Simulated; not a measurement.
System: TlF.

```
Tl F
1.0
     0.00000   -3.77100   -6.11500
    -3.77100    0.00000    0.00000
     0.00000    3.77100    0.00000
Tl F
2 2
Direct
  0.51635 0.50000 0.96332
  0.01635 0.00000 0.96332
  0.50000 0.00000 0.50000
  0.00000 0.50000 0.50000
```

Space group Cm; changed on purpose from its base cell (atom 1 (Tl) moved by (-0.200, -0.100) A along y and z); computed pressure about 3 GPa in this cell.

All numbers below come from an electronic-structure code, DFT PBE+D3(BJ), scalar-relativistic, plane waves, PAW.

Predict the valence pseudo-density and electron localisation function between the atoms.

Answer. Tl–F (2.53 Å): the density is about 0.27 e/Å³ at the midpoint; the ELF is about 0.10 at the midpoint: no localised pair shows between them.

Metal or insulator at this level of theory?

Answer. It is gapped, with a Kohn–Sham gap of 2.0 eV at the computed k-points, an upper bound to the gap of this method.

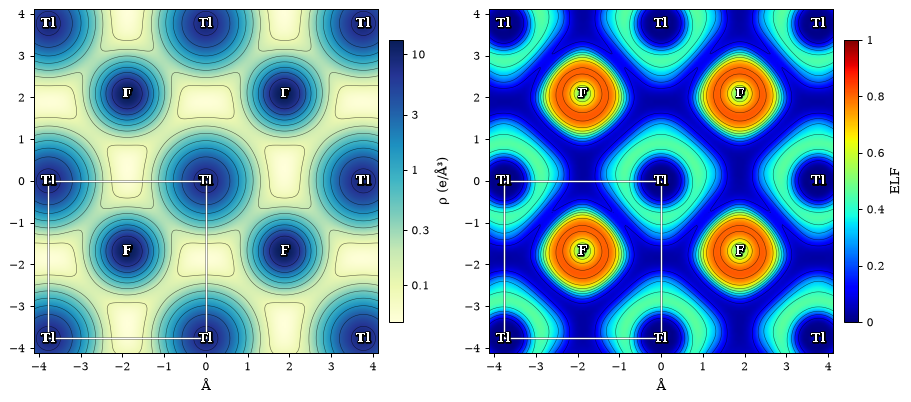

Computed valence pseudo-density and electron localisation function on the (100) plane of the conventional cell, in this order. 

In a PAW calculation such maps are meaningful between the atoms, not at the nuclei.

Timing: the PBE+D3(BJ) single point behind this (2 atoms in its input) took 22 s on one thread (processor not recorded). The command was `dft run input.yaml --threads 1 --pin off --max-ram 1228MiB --backend cpu --events-out ev --progress --plain --runs-dir out`. The program was a development build.
